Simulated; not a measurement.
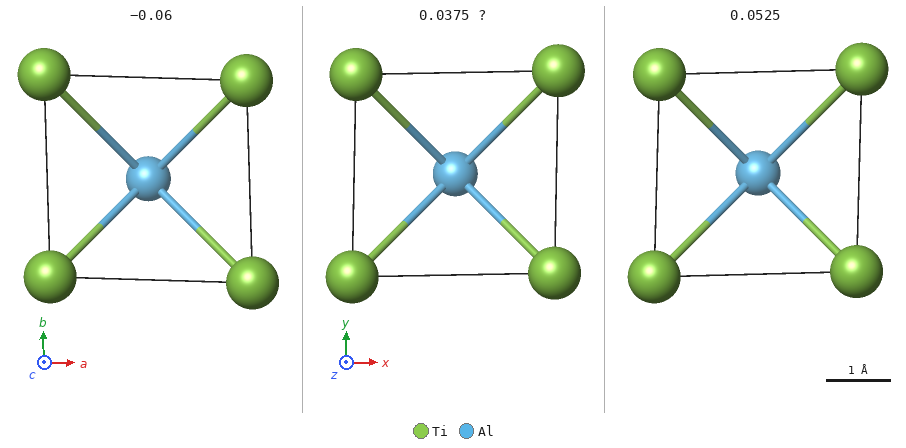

A scan of crystalline TiAl (Pm-3m): the cell is strained in shear in the xy plane, with the atoms kept at their fractional coordinates. x, y and z are the Cartesian axes of the input. The picture is a ball-and-stick view of the cell of the calculation, seen along the c axis.

Theory: DFT LDA, scalar-relativistic, plane waves, PAW. (plane-wave cutoff 420 eV; k-point mesh 16 × 16 × 16; occupations gaussian; smearing width 0.15 eV; no spin polarisation). Energies (free energies at the smearing named) are counted from the cell as listed in its source, which wasn't relaxed.

```csv
engineering shear strain,E − E(ref) (meV/atom)
−0.0600,11.0
−0.0300,2.7
0.0000,0.0
0.0075,0.2
0.0150,0.7
0.0225,1.5
0.0375,?
0.0450,6.1
0.0525,8.3
```

Question: Estimate the missing energy from the other rows, and compare with the calculation.

Answer: A straight line between the two neighbours gives 4.6 meV/atom. A cubic through the four nearest rows (0.0150, 0.0225, 0.0450, 0.0525) gives, with Lagrange weights, (−0.2000)(0.7) + (0.5000)(1.5) + (1.0000)(6.1) + (−0.3000)(8.3) = 4.2 meV/atom. The calculation gives 4.2 meV/atom, so the cubic is right to the digits shown and the straight line 0.4 meV/atom too high, as the curve bends upwards here.

The whole profile:

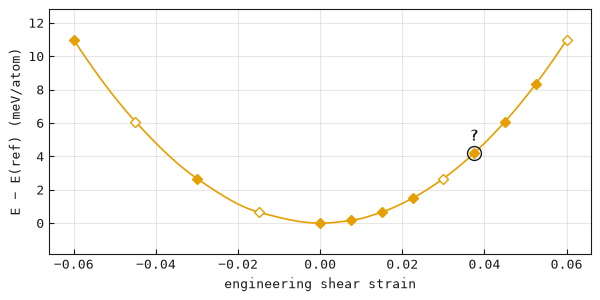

Time and hardware: 9 of the runs behind this (LDA single point; inputs of 2 atoms) took 4.8 to 20 s of wall time each (median 16 s), on one thread of Intel Xeon Platinum 8259CL (Skylake/Cascade Lake). Launch command: `dft run input.yaml --threads 1 --pin off --max-ram 2560MiB --backend cpu --events-out ev --progress --plain --runs-dir out`. The hosts were shared with other jobs. The program was a development build.
